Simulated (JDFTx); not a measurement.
## Converge calculation, with input and output: TaS₂

The run: converge calculation of TaS₂ (P-3m1, 3 atoms in the cell). Method and program: Kohn-Sham DFT of a periodic cell, PBE, PseudoDojo-SR-PBE-0.4.1-standard, no spin polarisation (JDFTx 1.7.0 (patched build)).

The structure derives from an entry of the Crystallography Open Database.

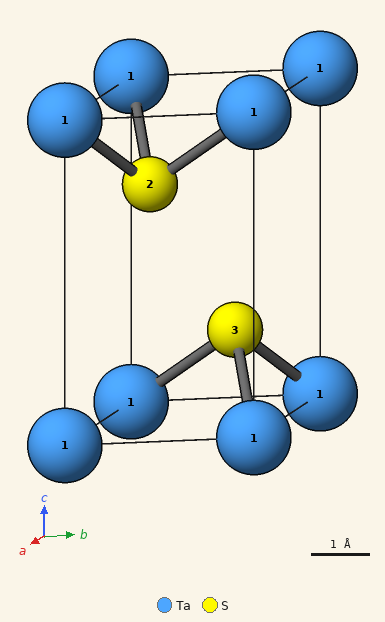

Figure 1. The structure as given in the input (ball-and-stick view of the cell of the calculation, seen slightly off an axis; atoms are numbered from 1 in the order of the input). Near neighbours in the crystal (not all of them lie inside the picture): Ta has 6 S at 2.43 Å; S has 3 Ta at 2.43 Å.

**Input**
```
lattice \
    6.3305825175    -3.1652912587     0.0000000000 \
    0.0000000000     5.4824452809     0.0000000000 \
    0.0000000000     0.0000000000    11.0737950903
coords-type Cartesian
ion Ta     0.0000000000     0.0000000000     0.0000000000 1
ion S      3.1652912591     1.8274817601     8.3053463177 1
ion S     -0.0000000003     3.6549635208     2.7684487726 1

ion-species pseudo/Ta.upf
ion-species pseudo/S.upf
elec-cutoff 23 184
elec-ex-corr gga-PBE
kpoint-folding 9 9 5
elec-smearing Fermi 0.0018374661
elec-n-bands 19
electronic-SCF nIterations 100 energyDiffThreshold 1e-09
electronic-minimize nIterations 30 energyDiffThreshold 1e-7
converge-empty-states yes
forces-output-coords Cartesian

dump-name run.$VAR
dump End Ecomponents EigStats BandEigs Kpoints Forces Stress
```

Run on 1 thread of Arm Neoverse V1, 24 GiB of memory available, shared host.

Launched with:
```bash
jdftx -c 1 -i TaS2.in -o TaS2.out
```

**What the program printed**
```
*************** JDFTx 1.7.0 (patched build) ***************

Input parsed successfully to the following command list (including defaults):
[... the input with its defaults ...]

---------- Setting up symmetries ----------

Found 24 point-group symmetries of the bravais lattice
Found 12 space-group symmetries with basis
Applied RMS atom displacement 3.17397e-10 bohrs to make symmetries exact.

---------- Initializing the Grid ----------
R =
[      6.33058     -3.16529            0  ]
[            0      5.48245            0  ]
[            0            0      11.0738  ]
unit cell volume = 384.339
G =
[   0.992513   0.573028         -0  ]
[          0    1.14606          0  ]
[          0         -0   0.567392  ]
Minimum fftbox size, Smin = [  40  40  68  ]
Chosen fftbox size, S = [  40  40  70  ]

---------- Initializing tighter grid for wavefunction operations ----------
R =
[      6.33058     -3.16529            0  ]
[            0      5.48245            0  ]
[            0            0      11.0738  ]
unit cell volume = 384.339
G =
[   0.992513   0.573028         -0  ]
[          0    1.14606          0  ]
[          0         -0   0.567392  ]
Minimum fftbox size, Smin = [  28  28  48  ]
Chosen fftbox size, S = [  28  28  48  ]

---------- Exchange Correlation functional ----------
Initalized PBE GGA exchange.
Initalized PBE GGA correlation.

---------- Setting up pseudopotentials ----------
Width of ionic core gaussian charges (only for fluid interactions / plotting) set to 0

Reading pseudopotential file 'pseudo/Ta.upf':
  'Ta' pseudopotential, 'PBE' functional
  Generated using ONCVPSP code by D. R. Hamann
  13 valence electrons, 4 orbitals, 8 projectors, 1001 radial grid points, with lMax = 3
    5S    l: 0   occupation:  2.0   eigenvalue: -2.682802
    5P    l: 1   occupation:  6.0   eigenvalue: -1.447891
    5D    l: 2   occupation:  3.0   eigenvalue: -0.131962
    6S    l: 0   occupation:  2.0   eigenvalue: -0.200010
  Core radius for overlap checks: 2.22 bohrs.

Reading pseudopotential file 'pseudo/S.upf':
  'S' pseudopotential, 'PBE' functional
  Generated using ONCVPSP code by D. R. Hamann
  6 valence electrons, 2 orbitals, 6 projectors, 1001 radial grid points, with lMax = 2
    3S    l: 0   occupation:  2.0   eigenvalue: -0.634163
    3P    l: 1   occupation:  4.0   eigenvalue: -0.257567
  Core radius for overlap checks: 1.58 bohrs.

Initialized 2 species with 3 total atoms.

Folded 1 k-points by 9x9x5 to 405 k-points.

---------- Setting up k-points, bands, fillings ----------
Reduced to 50 k-points under symmetry.
Computing the number of bands and number of electrons
Calculating initial fillings.
nElectrons:  25.000000   nBands: 19   nStates: 50

----- Setting up reduced wavefunction bases (one per k-point) -----
average nbasis = 2025.198 , ideal nbasis = 2024.884

---------- Setting up ewald sum ----------
Optimum gaussian width for ewald sums = 2.415246 bohr.
Real space sum over 1521 unit cells with max indices [  6  6  4  ]
Reciprocal space sum over 2057 terms with max indices [  5  5  8  ]

---------- Allocating electronic variables ----------
Initializing wave functions:  linear combination of atomic orbitals
Note: number of bands (19) exceeds available atomic orbitals (18)
Ta pseudo-atom occupations:   s ( 2 2 )  p ( 6 )  d ( 3 )
S pseudo-atom occupations:   s ( 2 )  p ( 4 )
	FillingsUpdate:  mu: +0.361548639  nElectrons: 25.000000
LCAOMinimize: Iter:   0  F: -79.4479406244999211  |grad|_K:  5.999e-03  alpha:  1.000e+00
	FillingsUpdate:  mu: +0.361942772  nElectrons: 25.000000
LCAOMinimize: Iter:   1  F: -79.5011912721262064  |grad|_K:  4.230e-03  alpha:  9.107e-02  linmin: -3.212e-01  cgtest:  9.127e-01
LCAOMinimize: Encountered beta<0, resetting CG.
[... 15 lines of inner loops ...]
LCAOMinimize: Iter:   7  F: -79.5404400181953406  |grad|_K:  5.151e-07  alpha:  6.746e-01  linmin: -1.347e-03  cgtest:  1.301e-02
	FillingsUpdate:  mu: +0.399306603  nElectrons: 25.000000
LCAOMinimize: Iter:   8  F: -79.5404400201456525  |grad|_K:  7.620e-08  alpha:  8.133e-01  linmin: -1.982e-03  cgtest:  5.662e-03
LCAOMinimize: Converged (|Delta F|<1.000000e-06 for 2 iters).

-------- Electronic minimization -----------
Will mix electronic density at each iteration.
	FillingsUpdate:  mu: +0.399306603  nElectrons: 25.000000
	FillingsUpdate:  mu: +0.382883011  nElectrons: 25.000000
SCF: Cycle:  0   F: -79.595795857092000   dF: -5.536e-02   |Residual|: 1.494e-01   |deigs|: 7.490e-02
	FillingsUpdate:  mu: +0.389631150  nElectrons: 25.000000
SCF: Cycle:  1   F: -79.683722605632269   dF: -8.793e-02   |Residual|: 7.114e-02   |deigs|: 1.033e-02
	FillingsUpdate:  mu: +0.388650684  nElectrons: 25.000000
SCF: Cycle:  2   F: -79.693961022116142   dF: -1.024e-02   |Residual|: 2.128e-02   |deigs|: 7.213e-03
	FillingsUpdate:  mu: +0.390085650  nElectrons: 25.000000
SCF: Cycle:  3   F: -79.695006614354256   dF: -1.046e-03   |Residual|: 1.251e-02   |deigs|: 1.237e-03
	FillingsUpdate:  mu: +0.391271370  nElectrons: 25.000000
SCF: Cycle:  4   F: -79.695013652465079   dF: -7.038e-06   |Residual|: 3.716e-03   |deigs|: 1.035e-03
	FillingsUpdate:  mu: +0.391383937  nElectrons: 25.000000
SCF: Cycle:  5   F: -79.695060195496595   dF: -4.654e-05   |Residual|: 1.154e-03   |deigs|: 2.747e-04
	FillingsUpdate:  mu: +0.391513764  nElectrons: 25.000000
SCF: Cycle:  6   F: -79.695062441723579   dF: -2.246e-06   |Residual|: 3.170e-04   |deigs|: 1.408e-04
	FillingsUpdate:  mu: +0.391551960  nElectrons: 25.000000
SCF: Cycle:  7   F: -79.695062823481265   dF: -3.818e-07   |Residual|: 9.263e-05   |deigs|: 4.522e-05
	FillingsUpdate:  mu: +0.391559716  nElectrons: 25.000000
SCF: Cycle:  8   F: -79.695062950480931   dF: -1.270e-07   |Residual|: 4.533e-05   |deigs|: 1.635e-05
	FillingsUpdate:  mu: +0.391559023  nElectrons: 25.000000
SCF: Cycle:  9   F: -79.695062996080622   dF: -4.560e-08   |Residual|: 4.412e-05   |deigs|: 1.605e-05
	FillingsUpdate:  mu: +0.391556709  nElectrons: 25.000000
SCF: Cycle: 10   F: -79.695063013764837   dF: -1.768e-08   |Residual|: 1.694e-05   |deigs|: 1.030e-05
	FillingsUpdate:  mu: +0.391556219  nElectrons: 25.000000
SCF: Cycle: 11   F: -79.695063020374249   dF: -6.609e-09   |Residual|: 5.360e-06   |deigs|: 1.205e-05
	FillingsUpdate:  mu: +0.391555845  nElectrons: 25.000000
SCF: Cycle: 12   F: -79.695063022769418   dF: -2.395e-09   |Residual|: 6.041e-06   |deigs|: 7.524e-06
	FillingsUpdate:  mu: +0.391555127  nElectrons: 25.000000
SCF: Cycle: 13   F: -79.695063023905973   dF: -1.137e-09   |Residual|: 1.377e-06   |deigs|: 1.173e-05
	FillingsUpdate:  mu: +0.391555212  nElectrons: 25.000000
SCF: Cycle: 14   F: -79.695063024281453   dF: -3.755e-10   |Residual|: 1.773e-06   |deigs|: 5.781e-06
	FillingsUpdate:  mu: +0.391555164  nElectrons: 25.000000
SCF: Cycle: 15   F: -79.695063024450974   dF: -1.695e-10   |Residual|: 1.557e-06   |deigs|: 4.560e-06
SCF: Converged (|Delta E|<1.000000e-09 for 2 iters).

Setting wave functions to eigenvectors of Hamiltonian
Converging empty states (this may take a while): |deigs|: 2.266e-05

# Stress tensor in Cartesian coordinates [Eh/a0^3]:
[  -0.00023223            0            0  ]
[            0  -0.00023223            0  ]
[            0            0 -0.000394028  ]

# Ionic positions in cartesian coordinates:
ion Ta   0.000000000000000  -0.000000000000000   0.000000000000000 1
ion S   3.165291258766668   1.827481760300000   8.305346317700000 1
ion S   0.000000000033333   3.654963520600000   2.768448772600000 1

# Forces in Cartesian coordinates:
force Ta   0.000000000000000   0.000000000000000   0.000000000000000 1
force S   0.000000000000000   0.000000000000000  -0.023677336279388 1
force S  -0.000000000000000  -0.000000000000000   0.023677336279388 1

# Energy components:
   Eewald =      -55.3521930965166433
       EH =       20.1963338739686087
     Eloc =      -63.5864494083094201
      Enl =        7.6949885282434893
      Exc =      -21.2178236939778984
 Exc_core =        7.5908515836699975
       KE =       24.9797791923942647
-------------------------------------
     Etot =      -79.6945130205276087
       TS =        0.0005500039233718
-------------------------------------
        F =      -79.6950630244509739

IonicMinimize: Iter:   0  F: -79.695063024450974  |grad|_K:  1.116e-02
IonicMinimize: None of the convergence criteria satisfied after 0 iterations.

#--- Lowdin population analysis ---
# oxidation-state Ta +0.528
# oxidation-state S -0.169 -0.169

Dumping 'run.eigStats' ...
	eMin: -2.136449 at state 0 ( [ +0.000000 +0.000000 +0.000000 ] spin 0 )
	HOMO: +0.391433 at state 26 ( [ +0.111111 +0.222222 +0.000000 ] spin 0 )
	mu  : +0.391555
	LUMO: +0.391775 at state 2 ( [ +0.000000 +0.000000 +0.400000 ] spin 0 )
	eMax: +0.740866 at state 47 ( [ +0.333333 +0.333333 +0.000000 ] spin 0 )
	HOMO-LUMO gap: +0.000341
	Optical gap  : +0.031175 at state 0 ( [ +0.000000 +0.000000 +0.000000 ] spin 0 )
Done!
```

**Results in brief**

```tsv
quantity	value
outcome	converged
space group (tolerance 0.01 Å)	P-3m1 (164)
electrons treated	25
free energy	−2168.6131 eV
Fermi energy	10.655 eV
gap on the k-point mesh	none (metallic)
pressure	8.42 GPa
largest force (length of the vector)	1.218 eV/Å
wall time	1.9 min
peak memory	0.18 GiB
```

**Remarks**

Settings noted for this run: ecut set to 625.862. The settings depart from the standard set-up of this series, which can bear on the numbers. Spin–orbit coupling is left out, which matters for Ta. The cell holds an odd number of electrons but the run has no spin polarisation.
